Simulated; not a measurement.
## Run report: MoSe₂, single-point calculation (part 1 of 2)

System: MoSe₂ (P6₃/mmc, 6 atoms in the cell).
Method: DFT, PBE, plane waves, PAW, spin-orbit coupling.

The structure derives from an entry of the Crystallography Open Database. The run did not end well.

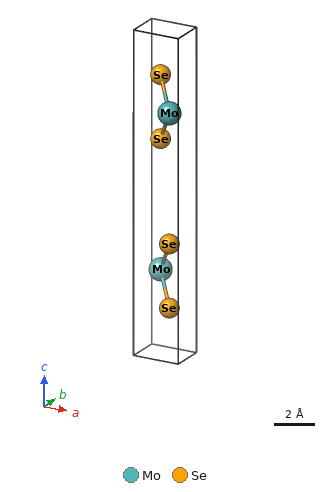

Fig. 1: The input geometry (ball-and-stick view of the cell of the calculation, seen slightly off an axis). An atom can appear more than once, as a periodic image. Near neighbours in the periodic cell (some may lie outside the picture): Mo has 6 Se at 2.54 Å; Se has 3 Mo at 2.54 Å.

**What the run reported**

- outcome: stopped at the time limit
- space group (tolerance 0.01 Å): P6₃/mmc (194)
- electrons treated: 92
- free energy: −31795.4559 eV
- Fermi energy: 8.508 eV
- gap on the k-point mesh: 1.62 eV
- net moment of the cell: 0.00 μB
- integrated absolute moment: 0.00 μB
- pressure: 0.23 GPa
- largest force (length of the vector): 0.019 eV/Å
- hardware: 4 threads of Arm Neoverse V1, 24 GiB of memory available, shared host
- wall time: 75 s (CPU time 4.9 min)
- peak memory: 1.8 GiB

**Diagnosis**

Settings chosen away from the usual ones: scf.lower_state_search = "light". The run was cut off by its time limit, so the output is incomplete. The program warns: some starting moments were not kept; the SCF threshold is looser than advised for the printed stress.

**The input**
```yaml
crystal:
  lattice:
    - [3.314756640371, 0.0, 0.0]
    - [-1.657378320186, 2.870663457925, 0.0]
    - [0.0, 0.0, 16.9611278432]
  atoms:
    - { symbol: Mo, position: [0.3333333333333, 0.6666666666667, 0.25], spin: 2.0, spin_axis: [0.0, 0.0, 1.0] }
    - { symbol: Mo, position: [0.6666666666667, 0.3333333333333, 0.75], spin: 2.0, spin_axis: [0.0, 0.0, 1.0] }
    - { symbol: Se, position: [0.3333333333333, 0.6666666666667, 0.6515408902] }
    - { symbol: Se, position: [0.6666666666667, 0.3333333333333, 0.1515408902] }
    - { symbol: Se, position: [0.3333333333333, 0.6666666666667, 0.8484591098] }
    - { symbol: Se, position: [0.6666666666667, 0.3333333333333, 0.3484591098] }
basis:
  ecutwfc: 420
  ecutrho_ratio: 4
kpoints:
  mp_grid: { grid: [8, 8, 2] }
hamiltonian:
  xc: pbe
scf:
  occupations: { method: gaussian, width: 0.05 }
  lower_state_search: light
output:
  forces: true
  stress: true
  write_density: true
  write_potential: true
  elf: true
  volumetric_format: npy
magnetization:
  noncollinear: true
  spin_orbit: true
```

Run as:
```bash
dft run input.yaml --threads 4 --pin off --max-ram 7168MiB --backend cpu --events-out ev --progress --plain --runs-dir out
```

**The program's output**
```
Warning: output.stress: scf.convergence.dr2_threshold = 1e-7 eV (the SCF's general default) is looser than the 6e-10 eV advised for a printed stress (1e-10 eV for each atom of the cell: 6). What an SCF threshold leaves in a stress goes as its square root, and in the free energy as the threshold itself, and one threshold admits the most on a small cell: of the crystals measured, under no hybrid functional and no lock of the moments, on runs that ended without the residual-converged pass, on stresses that held no estimate of that error, the worst erred by over 100 MPa in a component at 1e-7 eV an atom and by under 5 at 1e-10. Set scf.convergence.dr2_threshold to 6e-10 eV or tighter. The threshold is an SCF's pass mark: one that does not reach it within its budget of iterations ends unconverged, or closes short of it on a stop that the run arms, and scf.convergence.dr2_threshold's page says what that costs each kind of run
Engine: dft, aarch64-unknown-linux-gnu
Pseudopotentials: kind: paw_fr
Pseudopotential: Mo, paw_fr, valence charge 14, recommended cutoff 420 eV (normal), Mo.paw#standard-fr
Pseudopotential: Se, paw_fr, valence charge 16, recommended cutoff 420 eV (normal), Se.paw#standard-fr
Functional definition: PBE
  parameter kappa = 0.804
  parameter beta = 0.06672455060314922
  exchange = pbe_x(kappa = kappa, mu = beta*pi^2/3)
  correlation = pbe_c(beta = beta)
Crystal: 6 atoms, lattice volume = 161.394 Å³
Basis set: ecut = 420 eV, 3189 PW (Γ), exchange–correlation on 48×48×240 points (8 copies of the dense FFT grid, shifted against one another)
Bands: 112, of which v1, the nominal top of the filled ones, is band 92 counted from 1 (91 counted from 0)
Symmetry: 12 space group operations + 12 with time reversal
Magnetic group: BNS 194.270 (UNI 1500), of the structure as read, at distance tolerance 5.4e-5 Å
k-points: 20 of 128 (time reversal used)
Projection manifold: j_resolved (fully-relativistic pseudo-atomic orbitals)
Non-local potential: Mo, projectors of the file, l = 0: 3, l = 1: 4, l = 2: 4, l = 3: 2
Non-local potential: Se, projectors of the file, l = 0: 2, l = 1: 4, l = 2: 6, l = 3: 2
PAW form: soft (Blöchl's): semilocal exchange-correlation on the pseudo side does not see the compensation charge
PAW one-centre angular grid: Mo, 590 points (default); XC on 64 Gauss nodes
PAW one-centre angular grid: Se, 590 points (default); XC on 96 Gauss nodes
Initial density: superposition of atomic densities (chi_scale 0.1, normalization cell)
Starting moments: Σ|m| = 4 μB on 2 of 6 sites
Initial wavefunctions: pseudopotential atomic-orbital guess
Functional: x = pbe(κ = 0.804, μ = 0.2195149727645171), c = pbe(β = 0.06672455060314922)
SCF iter   1: F=—  HF=-31796.437784 eV  |F-HF|=—  |Δ(HF+E_count)|=         —  Δρ=8.78e-2  dr2=9.23e0  dr2_m=2.85e0  ethr=3.10e-3  |M|=2.83e-3 ∫|m|=1.09e0 μB  |m|>n=0.0e0 m-floor=0.0e0 τ_xc=4.3e-15 mc-row=0.0e0  β_m=0.30  ⟨swp⟩=8.0  Hψ=10325  notcnv=0  defer=19
preconditioner: auto → Resta (q_TF=auto, 2.484 Å⁻¹)  ε∞=4.8  [insulator: Δε(μ)=0.915 eV  Ē_g=8.951 eV  σ=0.050 eV  W_gap=1.00  n_scr=54 (ndim 8)  ℏωp=17.5 eV  f_vac=0.262  D(μ)=0.00/eV (n_scr^D=0)  ε∞_Penn≈4.8]
spin=Noncollinear: Resta preconditioning applied to the charge; magnetization (m_x, m_y, m_z) channels mix plain (no charge-response kernel on spin).
SCF iter   2: F=—  HF=-31795.331541 eV  |F-HF|=—  |Δ(HF+E_count)|=    1.11e0  Δρ=6.20e-2  dr2=1.57e0  dr2_m=1.42e0  ethr=3.10e-3  |M|=2.91e-3 ∫|m|=1.01e0 μB  |m|>n=0.0e0 m-floor=0.0e0 τ_xc=1.5e-4 mc-row=0.0e0  β_m=0.30  ⟨swp⟩=2.3  Hψ=3447  notcnv=0  defer=272
SCF iter   3: F=—  HF=-31795.319312 eV  |F-HF|=—  |Δ(HF+E_count)|=   1.22e-2  Δρ=4.53e-2  dr2=7.59e-1  dr2_m=7.58e-1  ethr=1.71e-3  |M|=2.03e-3 ∫|m|=8.46e-1 μB  |m|>n=0.0e0 m-floor=0.0e0 τ_xc=1.5e-4 mc-row=0.0e0  β_m=0.30  ⟨swp⟩=2.1  Hψ=2496  notcnv=0  defer=276
SCF iter   4: F=—  HF=-31795.280871 eV  |F-HF|=—  |Δ(HF+E_count)|=   3.84e-2  Δρ=3.32e-2  dr2=4.17e-2  dr2_m=4.09e-1  ethr=8.25e-4  |M|=1.72e-3 ∫|m|=6.94e-1 μB  |m|>n=0.0e0 m-floor=0.0e0 τ_xc=1.6e-4 mc-row=0.0e0  β_m=0.30  ⟨swp⟩=2.1  Hψ=3018  notcnv=0  defer=269
SCF iter   5: F=—  HF=-31795.352040 eV  |F-HF|=—  |Δ(HF+E_count)|=   7.12e-2  Δρ=2.47e-2  dr2=1.89e-2  dr2_m=2.26e-1  ethr=4.53e-5  |M|=1.23e-3 ∫|m|=5.64e-1 μB  |m|>n=0.0e0 m-floor=0.0e0 τ_xc=1.4e-4 mc-row=0.0e0  β_m=0.30  ⟨swp⟩=2.5  Hψ=2824  notcnv=0  defer=257
SCF iter   6: F=—  HF=-31795.393535 eV  |F-HF|=—  |Δ(HF+E_count)|=   4.15e-2  Δρ=1.85e-2  dr2=4.42e-3  dr2_m=1.27e-1  ethr=2.05e-5  |M|=1.01e-3 ∫|m|=4.56e-1 μB  |m|>n=0.0e0 m-floor=0.0e0 τ_xc=1.2e-4 mc-row=0.0e0  β_m=0.30  ⟨swp⟩=2.1  Hψ=3173  notcnv=0  defer=261
SCF iter   7: F=—  HF=-31795.419180 eV  |F-HF|=—  |Δ(HF+E_count)|=   2.56e-2  Δρ=1.39e-2  dr2=7.07e-3  dr2_m=7.17e-2  ethr=4.81e-6  |M|=7.03e-4 ∫|m|=3.72e-1 μB  |m|>n=0.0e0 m-floor=0.0e0 τ_xc=9.5e-5 mc-row=0.0e0  β_m=0.30  ⟨swp⟩=2.1  Hψ=3080  notcnv=0  defer=264
Mixer restart at iter 7: flushing history
spin-set hold released at iteration 7 (site moments contracting): the magnetisation degrees of freedom join the quasi-Newton model from the next iteration; the mixer history was flushed
SCF iter   8: F=—  HF=-31795.432960 eV  |F-HF|=—  |Δ(HF+E_count)|=   1.38e-2  Δρ=1.06e-2  dr2=4.69e-4  dr2_m=4.13e-2  ethr=4.81e-6  |M|=5.77e-4 ∫|m|=3.01e-1 μB  |m|>n=0.0e0 m-floor=0.0e0 τ_xc=7.4e-5 mc-row=0.0e0  β_m=0.65  ⟨swp⟩=2.0  Hψ=2644  notcnv=0  defer=265
SCF iter   9: F=—  HF=-31795.458135 eV  |F-HF|=—  |Δ(HF+E_count)|=   2.52e-2  Δρ=2.58e-3  dr2=2.97e-2  dr2_m=1.45e-3  ethr=5.10e-7  |M|=5.18e-5 ∫|m|=9.21e-2 μB  |m|>n=0.0e0 m-floor=0.0e0 τ_xc=1.6e-5 mc-row=0.0e0  β_m=0.54  ⟨swp⟩=3.9  Hψ=4853  notcnv=0  defer=265
SCF iter  10: F=—  HF=-31795.455500 eV  |F-HF|=—  |Δ(HF+E_count)|=   2.63e-3  Δρ=8.04e-4  dr2=4.29e-5  dr2_m=2.39e-4  ethr=5.10e-7  |M|=5.30e-5 ∫|m|=4.52e-2 μB  |m|>n=0.0e0 m-floor=0.0e0 τ_xc=6.8e-6 mc-row=0.0e0  β_m=0.77  ⟨swp⟩=3.1  Hψ=4602  notcnv=0  defer=249
SCF iter  11: F=—  HF=-31795.455835 eV  |F-HF|=—  |Δ(HF+E_count)|=   3.34e-4  Δρ=2.13e-4  dr2=1.16e-5  dr2_m=1.67e-5  ethr=4.67e-8  |M|=1.03e-5 ∫|m|=1.27e-2 μB  |m|>n=0.0e0 m-floor=0.0e0 τ_xc=5.3e-7 mc-row=0.0e0  β_m=0.88  ⟨swp⟩=3.0  Hψ=4360  notcnv=0  defer=255
SCF iter  12: F=—  HF=-31795.455875 eV  |F-HF|=—  |Δ(HF+E_count)|=   4.03e-5  Δρ=1.68e-5  dr2=1.81e-6  dr2_m=3.64e-8  ethr=1.26e-8  |M|=6.14e-7 ∫|m|=4.76e-4 μB  |m|>n=0.0e0 m-floor=0.0e0 τ_xc=3.6e-9 mc-row=0.0e0  β_m=0.78  ⟨swp⟩=2.8  Hψ=4020  notcnv=0  defer=259
SCF iter  13: F=—  HF=-31795.455874 eV  |F-HF|=—  |Δ(HF+E_count)|=   4.46e-7  Δρ=1.12e-5  dr2=8.28e-7  dr2_m=1.52e-8  ethr=1.97e-9  |M|=8.10e-9 ∫|m|=2.04e-4 μB  |m|>n=0.0e0 m-floor=0.0e0 τ_xc=1.1e-9 mc-row=0.0e0  β_m=0.89  ⟨swp⟩=2.0  Hψ=3737  notcnv=0  defer=259
SCF iter  14: F=—  HF=-31795.455875 eV  |F-HF|=—  |Δ(HF+E_count)|=   4.06e-7  Δρ=3.80e-6  dr2=6.19e-8  dr2_m=5.35e-9  ethr=1.09e-10  |M|=1.63e-7 ∫|m|=2.08e-4 μB  |m|>n=0.0e0 m-floor=0.0e0 τ_xc=1.9e-10 mc-row=0.0e0  β_m=0.95  ⟨swp⟩=14.9  Hψ=17605  notcnv=0
SCF iter  15: F=-31795.455875 eV  HF=-31795.455875 eV  |F-HF|=3.13e-10  |Δ(HF+E_count)|=   3.57e-8  Δρ=4.57e-7  dr2=6.17e-10  dr2_m=7.74e-11  ethr=6.73e-11  |M|=9.12e-9 ∫|m|=1.96e-5 μB  |m|>n=0.0e0 m-floor=0.0e0 τ_xc=9.0e-13 mc-row=0.0e0  ⟨swp⟩=9.5  Hψ=13179  notcnv=0
WARN: the starting moments were not kept: the SCF closed with an absolute magnetisation of 1.9e-5 μB, where they sum to 4 μB in size (2 sites). That is at most 0.1 of that sum. Measured as dr2_m measures the in/out step, that magnetisation stands 1.5e-11 eV from none, at or under the dr2_threshold of 1.0e-7 eV: it is no larger than a step whose dr2_m would equal this threshold. The system may hold no moment; this SCF shows only that its start led to no more than that. To try another start: raise the starting moments (crystal.atoms[].spin, magnetization.per_species, magnetization.initial_magnetization, or on a non-collinear deck that types none of these the spinor_matrix: blocks that start its atoms; where the total moment is fixed, keep their sum and leave initial_magnetization as it is; typed ones take the place of any that the run laid by itself, positive ones on a crystal's lanthanoids without a Hubbard term where scf.initial_density.shell_occupations: [] is typed) or, if the notice of its spin-set hold's release reads "site moments contracting" or "site moments show no strong build", lengthen the hold (scf.mixing.spin_hold: { on: { confirm: 4 } }). Each may lead to a state that holds a moment. A second SCF, from the converged charge density, with the starting moments and any scf.initial_density.shell_occupations laid on it anew, would have followed, and was not run: the deck does not ask for one (magnetization.retry_lost_moments is false, the default). To let it run, set magnetization.retry_lost_moments: true and run the deck again, where that key's refused combinations let it; where memory then withholds it, that run's warning says so.
SCF 1 converged in 15 iterations: F = -31795.455875 eV  dr2 = 6.17e-10
  greatest PAW one-centre occupation: 0.999 electrons in one spin orbital (limit 2), on the Se atom at site 3 (counted from 0), in its partial waves of l = 2
```

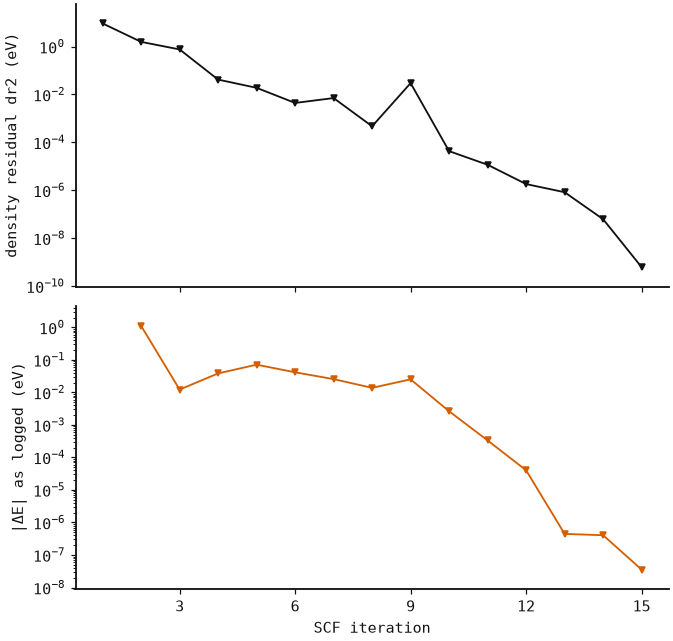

Fig. 2: Convergence of the self-consistent field: density residual dr2 and size of the energy change against the SCF iteration. The residual comes down, with one marked jump up, by a factor of about 60, at step 9. The field converged; the run failed or was cut off later.
